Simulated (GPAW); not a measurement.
# InAs (F-43m) in GPAW: notebook

The runs below take InAs through single point, with PBE, LDA, PBEsol.

Everything below comes from runs of GPAW 26.7.0. Logs are shortened: lines on timing, memory, paths and dates and some standing lists are left out, and cuts for length are marked. The log counts tension as positive stress, the text compression.

**What was measured.**

From a printed reference work, data compilation, for a bulk crystal of InAs at 4.2 K: band gap 0.418 eV (direct).

The runs below are set against these values where they give the same quantity.

## Step 1: Starting point

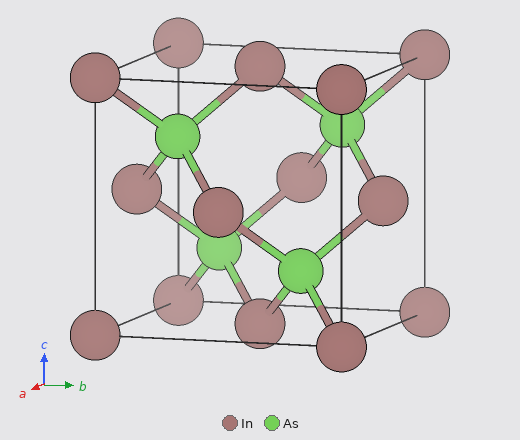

The structure, seen slightly off an axis (indium brown, arsenic green).

## Step 2: Single point, PBE

run.py

```python
from ase.dft.bandgap import bandgap
from ase.io import read, write
from ase.units import GPa
from gpaw import GPAW, PW

atoms = read('InAs.xyz')

calc = GPAW(mode=PW(600),
            xc='PBE',
            kpts={'size': (8, 8, 8), 'gamma': True},
            occupations={'name': 'methfessel-paxton', 'order': 0, 'width': 0.03},
            nbands=18,
            convergence={'density': 1e-05, 'energy': 1e-05},
            maxiter=150,
            txt='gpaw.txt')
atoms.calc = calc
energy = atoms.get_potential_energy()
forces = atoms.get_forces()
stress = atoms.get_stress()
calc.write('gs.gpw')
write('result.traj', atoms)
print(f'Energy: {energy:.6f} eV')
print('Forces (eV/A):')
print(forces.round(4))
print('Stress (GPa):', (stress / GPa).round(3))
print('Fermi level:', round(calc.get_fermi_level(), 4), 'eV')
print(f'Gap: {bandgap(calc)[0]:.4f} eV, direct: {bandgap(calc, direct=True)[0]:.4f} eV')
```

InAs.xyz

```xyz
2
Lattice="0.0000000000 3.0180000000 3.0180000000 3.0180000000 0.0000000000 3.0180000000 3.0180000000 3.0180000000 0.0000000000" Properties=species:S:1:pos:R:3 pbc="T T T"
In     0.0000000000      0.0000000000      0.0000000000
As     4.5270000000      4.5270000000      4.5270000000
```

Potentials or basis: GPAW PAW data sets (gpaw-data 1.2.1), pw.

On the command line:

```console
$ OMP_NUM_THREADS=1 python run.py
```

gpaw.txt:

```text
__  _  _
 | _ |_)|_||  |
 |__||  | ||/\| - 26.7.0

Input parameters:
  mode=PW(ecut=600.0),
  convergence={'density': 1e-05, 'energy': 1e-05},
  kpts=MonkhorstPack(size=(8, 8, 8), gamma=True),
  maxiter=150,
  nbands=18,
  occupations=Occupations(name='methfessel-paxton', order=0, width=0.03),
  xc=XC(name='PBE')

Diagonalizing LCAO Hamiltonian
Converting LCAO to pw mode

                     As

       In

Atoms  # Å, Bohr magnetons
|   | symbol |        x |        y |        z |    initial magnetic moments |
|---|--------|----------|----------|----------|-----------------------------|
| 0 |     In | 0.000000 | 0.000000 | 0.000000 | ( 0.0000,  0.0000,  0.0000) |
| 1 |     As | 4.527000 | 4.527000 | 4.527000 | ( 0.0000,  0.0000,  0.0000) |

Unit cell  # Å
| periodic |        x |        y |        z |  lengths |    angles |
|----------|----------|----------|----------|----------|-----------|
|      yes | 0.000000 | 3.018000 | 3.018000 | 4.268097 | 60.000000 |
|      yes | 3.018000 | 0.000000 | 3.018000 | 4.268097 | 60.000000 |
|      yes | 3.018000 | 3.018000 | 0.000000 | 4.268097 | 60.000000 |

Number of symmetries: 24
Symmetry operations  # r_c * U_cc + t_c -> r_c
|    | kind |            matrix            |
|----|------|------------------------------|
|  0 |  E   |  1, 0, 0,  0, 1, 0,  0, 0, 1 |
|  1 |  σ   |  1, 0, 0,  0, 0, 1,  0, 1, 0 |
|  2 |  σ   |  1, 0,-1,  0, 1,-1,  0, 0,-1 |
|  3 |  C3  |  1, 0,-1,  0, 0,-1,  0, 1,-1 |
|  4 |  C3  |  1,-1, 0,  0,-1, 1,  0,-1, 0 |
|  5 |  σ   |  1,-1, 0,  0,-1, 0,  0,-1, 1 |
|  6 |  σ   |  0, 1, 0,  1, 0, 0,  0, 0, 1 |
|  7 |  C3  |  0, 1, 0,  0, 0, 1,  1, 0, 0 |
|  8 |  C2  |  0, 1,-1,  1, 0,-1,  0, 0,-1 |
|  9 |  S4  |  0, 1,-1,  0, 0,-1,  1, 0,-1 |
| 10 |  C3  |  0, 0, 1,  1, 0, 0,  0, 1, 0 |
| 11 |  σ   |  0, 0, 1,  0, 1, 0,  1, 0, 0 |
| 12 |  S4  |  0, 0,-1,  1, 0,-1,  0, 1,-1 |
| 13 |  C3  |  0, 0,-1,  0, 1,-1,  1, 0,-1 |
| 14 |  S4  |  0,-1, 1,  1,-1, 0,  0,-1, 0 |
| 15 |  C2  |  0,-1, 1,  0,-1, 0,  1,-1, 0 |
| 16 |  C3  |  0,-1, 0,  1,-1, 0,  0,-1, 1 |
| 17 |  S4  |  0,-1, 0,  0,-1, 1,  1,-1, 0 |
| 18 |  S4  | -1, 1, 0, -1, 0, 1, -1, 0, 0 |
| 19 |  C3  | -1, 1, 0, -1, 0, 0, -1, 0, 1 |
| 20 |  C3  | -1, 0, 1, -1, 1, 0, -1, 0, 0 |
| 21 |  S4  | -1, 0, 1, -1, 0, 0, -1, 1, 0 |
| 22 |  σ   | -1, 0, 0, -1, 1, 0, -1, 0, 1 |
| 23 |  C2  | -1, 0, 0, -1, 0, 1, -1, 1, 0 |

BZ-sampling:
  Number of BZ points: 512
  Number of IBZ points: 29

  Monkhorst-Pack size: [8, 8, 8]
  Monkhorst-Pack shift: [0.0625, 0.0625, 0.0625]

K-points  # in reciprocal-cell coordinates
|     |                                coordinates |     weight |
|-----|--------------------------------------------|------------|
|   0 | (  0.00000000,   0.00000000,   0.00000000) | 0.00195312 |
|   1 | (  0.12500000,   0.12500000,   0.00000000) | 0.01171875 |
|   2 | (  0.12500000,   0.12500000,   0.12500000) | 0.01562500 |
|   3 | (  0.25000000,   0.12500000,   0.12500000) | 0.02343750 |
|   4 | (  0.25000000,   0.25000000,   0.00000000) | 0.01171875 |
|   5 | (  0.25000000,   0.25000000,   0.12500000) | 0.04687500 |
|   6 | (  0.25000000,   0.25000000,   0.25000000) | 0.01562500 |
|   7 | (  0.37500000,   0.25000000,  -0.37500000) | 0.04687500 |
|   8 | (  0.37500000,   0.25000000,   0.12500000) | 0.04687500 |
|   9 | (  0.37500000,   0.25000000,   0.25000000) | 0.04687500 |
| ... |                                            |            |
|  28 | (  0.50000000,   0.50000000,   0.50000000) | 0.00781250 |

Plane wave coefficients: 1856
Cutoff: 600.0 eV

Spin-components: 1 (collinear spins)
Bands:           18
Projectors:      11
Spin-degeneracy: 2
Datatype:        complex128

Parallelization:
  kpt:    1
  domain: 1
  band:   1

Density:
  Valence electrons: 18.0
  Components: 1
  Grid points: [25 25 25]
  Charge: 0.0  # |e|

Potential:
  Grid points: [25 25 25]

species:
  In:
    name:    Indium
    Z:       49.0
    valence: 13
    core:    36
    charge:  0.0  # [|e|]
    compensation charges:
      type: gauss
      rc: 0.36  # [Å]
      lmax: 2
    cutoffs:
      filter: 2.09  # [Å]
      core: 2.48  # [Å]
    projectors
    | kind |    occ | energy [eV] | rcut [Å] |
    |------|--------|-------------|----------|
    |   5s |  2.000 |      -8.203 |    1.185 |
    |   5p |  1.000 |      -2.521 |    1.244 |
    |   4d | 10.000 |     -18.629 |    1.148 |
    |    s |        |      19.008 |    1.185 |
    |    p |        |      24.691 |    1.244 |
    |    d |        |       8.583 |    1.148 |

    Using partial waves for In as LCAO basis

  As:
    name:    Arsenic
    Z:       33.0
    valence: 5
    core:    28
    charge:  0.0  # [|e|]
    compensation charges:
      type: gauss
      rc: 0.33  # [Å]
      lmax: 2
    cutoffs:
      filter: 1.87  # [Å]
      core: 2.96  # [Å]
    projectors
    | kind |    occ | energy [eV] | rcut [Å] |
    |------|--------|-------------|----------|
    |   4s |  2.000 |     -14.487 |    1.058 |
    |   4p |  3.000 |      -5.196 |    1.058 |
    |    s |        |      12.725 |    1.058 |
    |    p |        |      22.016 |    1.058 |
    |    d |        |       0.000 |    1.058 |

    Using partial waves for As as LCAO basis

Reference energy: -221478.393260  # eV

eigensolver:
  PPCG
  Converge bands: occupied
  niter=2

density mixing:
  MSR1-Mixer
  Pratt-step length: 0.05
  Maximum mixing coefficient: 0.75
  Old densities: 10
  SVD Regularization: 0.005
  Good broyden scale: 1.0
  Trust region scale: 1.0
  Backstep threshold: 4.0
  History deletion threshold: 6.0
  Fourier metric: weight=20.0, sigma=0.015

occupation numbers:
  Methfessel-Paxton:
    width: 0.0300  # eV
    order: 0

poisson solver:
  ecut: 4800.0  # eV

xc functional:
  name: PBE with 2 nearest neighbor stencil

convergence criteria:
- Maximum integral of absolute [dens]ity change: 1e-05 electrons / valence electron
- Maximum [total energy] change in last 3 cyles: 1e-05 eV / valence electron
- Maximum integral of absolute [eigenst]ate change: 4e-08 eV^2 / valence electron
maximum number of iterations: 150

SCF iterations
|iter     | |      energy | eigst |  dens |
|---------|-|-------------|-------|-------|
|iter:   1| |   -8.118329 | -0.34 |       |
|iter:   2| |   -8.073570 | -2.36 | -1.17 |
|iter:   3| |   -7.903456 | -1.93 | -1.21 |
|iter:   4| |   -7.904605 | -3.32 | -1.81 |
|iter:   5| |   -7.904713 | -4.10 | -2.32 |
|iter:   6| |   -7.904741c| -5.65 | -3.12 |
|iter:   7| |   -7.904744c| -6.66 | -3.56 |
|iter:   8| |   -7.904744c| -8.15c| -4.63 |
|iter:   9| |   -7.904744c| -8.40c| -5.36c|

Converged in 9 steps
Energy contributions relative to reference atoms: (reference = -221478.393260)

Energy contributions:
  Kinetic:          27.002236
  Coulomb:         -24.729315
  Zero:              0.139461
  External:          0.000000
  Xc:              -10.317081
  Entropy:          -0.000090
  Spinorbit:         0.000000
  ----------------------------
  Free energy:      -7.904790
  Extrapolated:     -7.904744

dipole moment: (-17.118219, -17.118219, -17.118219)  # |e|*Ang

Fermi level: 4.913
Eigenvalues  # (at kpt = [0.000, 0.000, 0.000])
| band index |      eig [eV] | occ [0-2] |
|------------|---------------|-----------|
|          0 |        -9.407 |     2.000 |
|        ... |               |           |
|          2 |        -9.407 |     2.000 |
|          3 |        -9.278 |     2.000 |
|          4 |        -9.278 |     2.000 |
|          5 |        -6.992 |     2.000 |
|          6 |         4.743 |     2.000 |
|          7 |         4.904 |     1.333 |
[... 8 lines left out ...]
|         16 |        15.399 |     0.000 |
|         17 |        15.399 |     0.000 |

No gap
No difference between direct/indirect transitions

Forces  # eV/Ang
|        x |        y |        z |
|----------|----------|----------|
| -0.00000 |  0.00000 |  0.00000 |  # In   0
|  0.00000 | -0.00000 | -0.00000 |  # As   1

Stress tensor  # eV/Ang^3
|         x |         y |         z |
|-----------|-----------|-----------|
| -0.025243 |  0.000000 |  0.000000 |
|  0.000000 | -0.025243 |  0.000000 |
|  0.000000 |  0.000000 | -0.025243 |

# Writing to gs.gpw (mode='')
```

It took 16 s on 1 thread of Arm Neoverse V1, shared host; peak memory 0.16 GiB.

Results:

* Free energy: -7.9048 eV
* Pressure: 4.0 GPa
* Band gap on the k mesh: none (metal or under the smearing width)

Levels at points of the mesh, in eV from the Fermi level:
| k point | band 7 | band 8 | band 9 | band 10 | band 11 | band 12 |
| --- | --- | --- | --- | --- | --- | --- |
| (0.00, 0.00, 0.00) | -0.17 | -0.01 | -0.01 | -0.01 | 3.88 | 3.88 |
| (0.50, 0.50, 0.00) | -5.87 | -2.36 | -2.36 | 1.53 | 2.06 | 9.22 |
| (0.50, 0.50, 0.50) | -5.80 | -1.01 | -1.01 | 0.96 | 4.67 | 4.67 |

## Step 3: Single point, LDA

run.py: that of step 2 with these lines changed.

```diff
@@ -8,5 +8,5 @@
 calc = GPAW(mode=PW(600),
-            xc='PBE',
+            xc='LDA',
             kpts={'size': (8, 8, 8), 'gamma': True},
-            occupations={'name': 'methfessel-paxton', 'order': 0, 'width': 0.03},
+            occupations={'name': 'methfessel-paxton', 'order': 0, 'width': 0.02},
             nbands=18,
```

InAs.xyz is that of step 2.

Potentials or basis: the program's PAW data sets (release 1.2.1) made for this functional, pw.

On the command line:

```console
$ OMP_NUM_THREADS=1 python run.py
```

Wall time 15 s (1 thread of Arm Neoverse V1, shared host); peak memory 0.16 GiB.

It converged, with:

```
Free energy            : -9.2753 eV
Pressure               : -0.5 GPa
Band gap on the k mesh : none (metal or under the smearing width)
```

Levels at points of the mesh, in eV from the Fermi level:
```
           k point  band 6  band 7  band 8  band 9  band 10  band 11  band 12  band 13
(0.00, 0.00, 0.00)  -11.98   -0.41   -0.01   -0.01    -0.01     3.81     3.81     3.81
(0.50, 0.50, 0.00)   -9.92   -5.96   -2.38   -2.38     1.41     1.95     9.03     9.16
(0.50, 0.50, 0.50)  -10.47   -5.88   -1.02   -1.02     0.79     4.61     4.61     6.70
```

## Step 4: Single point, PBE

run.py: that of step 3 with these lines changed.

```diff
@@ -8,5 +8,5 @@
 calc = GPAW(mode=PW(600),
-            xc='LDA',
+            xc='PBE',
             kpts={'size': (8, 8, 8), 'gamma': True},
-            occupations={'name': 'methfessel-paxton', 'order': 0, 'width': 0.02},
+            occupations={'name': 'methfessel-paxton', 'order': 0, 'width': 0.1},
             nbands=18,
```

InAs.xyz is that of step 3.

Potentials or basis: GPAW PAW data sets (gpaw-data 1.2.1), pw.

On the command line:

```console
$ OMP_NUM_THREADS=1 python run.py
```

It took 16 s on 1 thread of Arm Neoverse V1, shared host; peak memory 0.16 GiB.

It converged, with:

```
Free energy            : -7.9050 eV
Pressure               : 4.0 GPa
Band gap on the k mesh : none (metal or under the smearing width)
```

Levels at points of the mesh, in eV from the Fermi level:
```tsv
k point	band 6	band 7	band 8	band 9	band 10	band 11	band 12	band 13
(0.00, 0.00, 0.00)	-11.93	-0.19	-0.03	-0.03	-0.03	3.86	3.86	3.86
(0.50, 0.50, 0.00)	-9.88	-5.89	-2.38	-2.38	1.51	2.04	9.20	9.27
(0.50, 0.50, 0.50)	-10.43	-5.82	-1.04	-1.04	0.94	4.65	4.65	6.85
```

## Step 5: Single point, PBEsol

run.py: that of step 4 with these lines changed.

```diff
@@ -1,12 +1,21 @@
+from ase import Atoms
 from ase.dft.bandgap import bandgap
-from ase.io import read, write
+from ase.io import write
 from ase.units import GPa
-from gpaw import GPAW, PW
+from gpaw import GPAW, PW, setup_paths
 
-atoms = read('InAs.xyz')
+setup_paths.insert(0, '.')
+
+atoms = Atoms(['In', 'As'],
+              cell=[[0.0, 3.018, 3.018],
+                    [3.018, 0.0, 3.018],
+                    [3.018, 3.018, 0.0]],
+              scaled_positions=[[0.0, 0.0, 0.0],
+                                [0.75, 0.75, 0.75]],
+              pbc=True)
 
 calc = GPAW(mode=PW(600),
-            xc='PBE',
+            xc='PBEsol',
             kpts={'size': (8, 8, 8), 'gamma': True},
-            occupations={'name': 'methfessel-paxton', 'order': 0, 'width': 0.1},
+            occupations={'name': 'methfessel-paxton', 'order': 0, 'width': 0.05},
             nbands=18,
```

Potentials or basis: PAW data sets generated in the run's folder for this functional, pw.

On the command line:

```console
$ gpaw-setup -f PBEsol As In
$ OMP_NUM_THREADS=1 python run.py
```

gpaw.txt:

```text
__  _  _
 | _ |_)|_||  |
 |__||  | ||/\| - 26.7.0

Input parameters:
  mode=PW(ecut=600.0),
  convergence={'density': 1e-05, 'energy': 1e-05},
  kpts=MonkhorstPack(size=(8, 8, 8), gamma=True),
  maxiter=150,
  nbands=18,
  occupations=Occupations(name='methfessel-paxton', order=0, width=0.05),
  xc=XC(name='PBEsol')

Diagonalizing LCAO Hamiltonian
Converting LCAO to pw mode

                     As

       In

Atoms  # Å, Bohr magnetons
|   | symbol |        x |        y |        z |    initial magnetic moments |
|---|--------|----------|----------|----------|-----------------------------|
| 0 |     In | 0.000000 | 0.000000 | 0.000000 | ( 0.0000,  0.0000,  0.0000) |
| 1 |     As | 4.527000 | 4.527000 | 4.527000 | ( 0.0000,  0.0000,  0.0000) |

Unit cell  # Å
| periodic |        x |        y |        z |  lengths |    angles |
|----------|----------|----------|----------|----------|-----------|
|      yes | 0.000000 | 3.018000 | 3.018000 | 4.268097 | 60.000000 |
|      yes | 3.018000 | 0.000000 | 3.018000 | 4.268097 | 60.000000 |
|      yes | 3.018000 | 3.018000 | 0.000000 | 4.268097 | 60.000000 |

Number of symmetries: 24
Symmetry operations  # r_c * U_cc + t_c -> r_c
|    | kind |            matrix            |
|----|------|------------------------------|
|  0 |  E   |  1, 0, 0,  0, 1, 0,  0, 0, 1 |
|  1 |  σ   |  1, 0, 0,  0, 0, 1,  0, 1, 0 |
|  2 |  σ   |  1, 0,-1,  0, 1,-1,  0, 0,-1 |
|  3 |  C3  |  1, 0,-1,  0, 0,-1,  0, 1,-1 |
|  4 |  C3  |  1,-1, 0,  0,-1, 1,  0,-1, 0 |
|  5 |  σ   |  1,-1, 0,  0,-1, 0,  0,-1, 1 |
|  6 |  σ   |  0, 1, 0,  1, 0, 0,  0, 0, 1 |
|  7 |  C3  |  0, 1, 0,  0, 0, 1,  1, 0, 0 |
[... 145 lines left out ...]
- Maximum [total energy] change in last 3 cyles: 1e-05 eV / valence electron
- Maximum integral of absolute [eigenst]ate change: 4e-08 eV^2 / valence electron
maximum number of iterations: 150

SCF iterations
|iter     | |      energy | eigst |  dens |
|---------|-|-------------|-------|-------|
|iter:   1| |   -8.940498 | -0.34 |       |
|iter:   2| |   -8.896642 | -2.36 | -1.19 |
|iter:   3| |   -8.717592 | -2.00 | -1.23 |
|iter:   4| |   -8.716125 | -3.40 | -1.82 |
|iter:   5| |   -8.715962 | -4.23 | -2.37 |
|iter:   6| |   -8.715985c| -5.71 | -3.16 |
|iter:   7| |   -8.715988c| -6.61 | -3.62 |
|iter:   8| |   -8.715988c| -8.30c| -4.64 |
|iter:   9| |   -8.715988c| -8.53c| -5.34c|

Converged in 9 steps
Energy contributions relative to reference atoms: (reference = -221362.052302)

Energy contributions:
  Kinetic:          24.360801
  Coulomb:         -22.480739
  Zero:              0.130984
  External:          0.000000
  Xc:              -10.726958
  Entropy:          -0.000151
  Spinorbit:         0.000000
  ----------------------------
  Free energy:      -8.716063
  Extrapolated:     -8.715988

dipole moment: (-17.152632, -17.152632, -17.152632)  # |e|*Ang

Fermi level: 4.784
Eigenvalues  # (at kpt = [0.000, 0.000, 0.000])
| band index |      eig [eV] | occ [0-2] |
|------------|---------------|-----------|
|          0 |        -9.496 |     2.000 |
|        ... |               |           |
|          2 |        -9.496 |     2.000 |
|          3 |        -9.365 |     2.000 |
|          4 |        -9.365 |     2.000 |
|          5 |        -7.156 |     2.000 |
|          6 |         4.517 |     2.000 |
|          7 |         4.768 |     1.333 |
[... 8 lines left out ...]
|         16 |        15.142 |     0.000 |
|         17 |        15.142 |     0.000 |

No gap
No difference between direct/indirect transitions

Forces  # eV/Ang
|        x |       y |       z |
|----------|---------|---------|
| -0.00000 | 0.00000 | 0.00000 |  # In   0
|  0.00000 | 0.00000 | 0.00000 |  # As   1

Stress tensor  # eV/Ang^3
|         x |         y |         z |
|-----------|-----------|-----------|
| -0.008159 | -0.000000 |  0.000000 |
| -0.000000 | -0.008159 |  0.000000 |
|  0.000000 |  0.000000 | -0.008159 |

# Writing to gs.gpw (mode='')
```

stdout:

```text
Energy: -8.715988 eV
Forces (eV/A):
[[-0.  0.  0.]
 [ 0.  0.  0.]]
Stress (GPa): [-1.307 -1.307 -1.307  0.     0.    -0.   ]
Fermi level: 4.7836 eV
Gap: 0.0000 eV, direct: 0.0000 eV
```

Run time: 19 s. Hardware: 1 thread of Arm Neoverse V1, shared host; peak memory 0.16 GiB.

Results:

```yaml
Free_energy: -8.7161 eV
Pressure: 1.3 GPa
Band_gap_on_the_k_mesh: none (metal or under the smearing width)
```

## Step 6: Overview

| level | potentials or basis | smearing | gap on the mesh (eV) | pressure (GPa) |
| --- | --- | --- | --- | --- |
| PBE | GPAW PAW data sets (gpaw-data 1.2.1), pw | gaussian 0.03 eV | none | 4.0 |
| LDA | the program's PAW data sets (release 1.2.1) made for this functional, pw | gaussian 0.02 eV | none | -0.5 |
| PBE | GPAW PAW data sets (gpaw-data 1.2.1), pw | gaussian 0.1 eV | none | 4.0 |
| PBEsol | PAW data sets generated in the run's folder for this functional, pw | gaussian 0.05 eV | none | 1.3 |

Alike in all rows: task single point; no spin polarisation; cell as given; k mesh 8 × 8 × 8; cutoff (eV) 600.

Absolute energies hang on the potentials; compare differences alone.

## Step 7: Against experiment

Step 2. A measured gap of InAs is 0.418 eV (direct; 4.2 K; a printed reference work, data compilation); the calculated 0.00 eV misses it by -0.42 eV. Spin-orbit coupling on As, In is left out. The value is that of PBE on a finite k mesh, which can miss the band edges, without temperature or zero-point motion. Semilocal functionals fall short of measured gaps as a rule.

Step 3. Against the measured gap of InAs, 0.418 eV (direct; 4.2 K; a printed reference work, data compilation), the calculated 0.00 eV is off by -0.42 eV. Spin-orbit coupling on As, In is left out. The value is that of LDA on a finite k mesh, which can miss the band edges, without temperature or zero-point motion. Semilocal functionals fall short of measured gaps as a rule.

Step 4. A measured gap of InAs is 0.418 eV (direct; 4.2 K; a printed reference work, data compilation); the calculated 0.00 eV misses it by -0.42 eV. Spin-orbit coupling on As, In is left out. The value is that of PBE on a finite k mesh, which can miss the band edges, without temperature or zero-point motion. Semilocal functionals fall short of measured gaps as a rule.

Step 5. A measured gap of InAs is 0.418 eV (direct; 4.2 K; a printed reference work, data compilation); the calculated 0.00 eV misses it by -0.42 eV. Spin-orbit coupling on As, In is left out. The value is that of PBEsol on a finite k mesh, which can miss the band edges, without temperature or zero-point motion. Semilocal functionals fall short of measured gaps as a rule.
